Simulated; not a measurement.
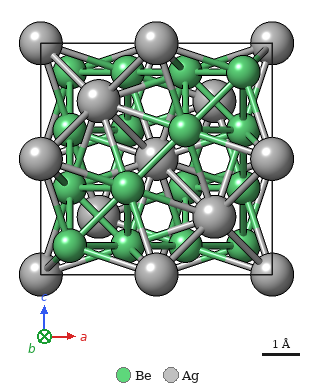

This is the input geometry for a relaxation of a crystal of Be₂Ag (set up in Fd-3m). Style: ball-and-stick. Shown: the conventional cell (4 times the calculation's cell), along the b axis. Lengths and directions refer to the drawn axes.

The calculation used DFT PBEsol, scalar-relativistic, plane waves, PAW.

The input:
```yaml
crystal:
  lattice:
    - [0.0, 3.1435, 3.1435]
    - [3.1435, 0.0, 3.1435]
    - [3.1435, 3.1435, 0.0]
  atoms:
    - { symbol: Be, position: [0.125, 0.125, 0.125] }
    - { symbol: Be, position: [0.625, 0.125, 0.125] }
    - { symbol: Be, position: [0.125, 0.125, 0.625] }
    - { symbol: Be, position: [0.125, 0.625, 0.125] }
    - { symbol: Ag, position: [0.5, 0.5, 0.5] }
    - { symbol: Ag, position: [0.75, 0.75, 0.75] }
basis:
  ecutwfc: 420
kpoints:
  mp_grid: { grid: [10, 10, 10] }
hamiltonian:
  xc: pbesol
scf:
  occupations: { method: gaussian, width: 0.1 }
output:
  forces: true
  stress: true
  eigenvalues: true
relax:
  adjacent_minimum: "off"
  f_tol: 0.005
  max_steps: 80
  cell: { stress_tol: 0.05 }
```

Command:
```bash
dft run input.yaml --threads 1 --pin off --max-ram 2560MiB --backend cpu --events-out ev --progress --plain --runs-dir out
```

What does the optimiser find from here?

Answer. The atoms keep their places relative to the cell (all moves are under 0.005 Å). The volume changes by +2.6 %, with a = b = c 6.287 → 6.340 Å (+0.8 %). Among the contacts that change: Ag5–Ag6 2.722 → 2.745 Å, Be1–Ag5 2.606 → 2.629 Å, Be1–Be2 2.223 → 2.242 Å. The space group stays Fd-3m (No. 227). After 2 accepted moves (3 points after the start) the energy has fallen by 3.0 meV per atom. All forces vanish by symmetry, so only the cell relaxes. Pressure: 3.69 GPa at the start and 0.00 GPa at the end. The SCF was repeated once at an unchanged geometry on a basis and grid sized afresh for the cell, which shifted the energy by 0.1 meV per atom at most. Cost: 10 s on 1 thread of Intel(R) Xeon(R) 6975P-C (Granite Rapids) (shared host), peak memory 0.42 GiB.

After the run, drawn alike:

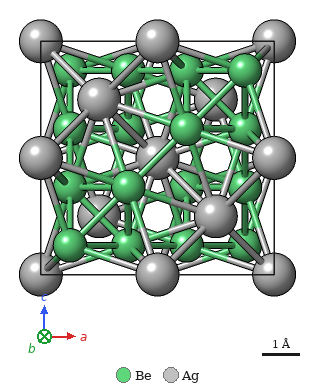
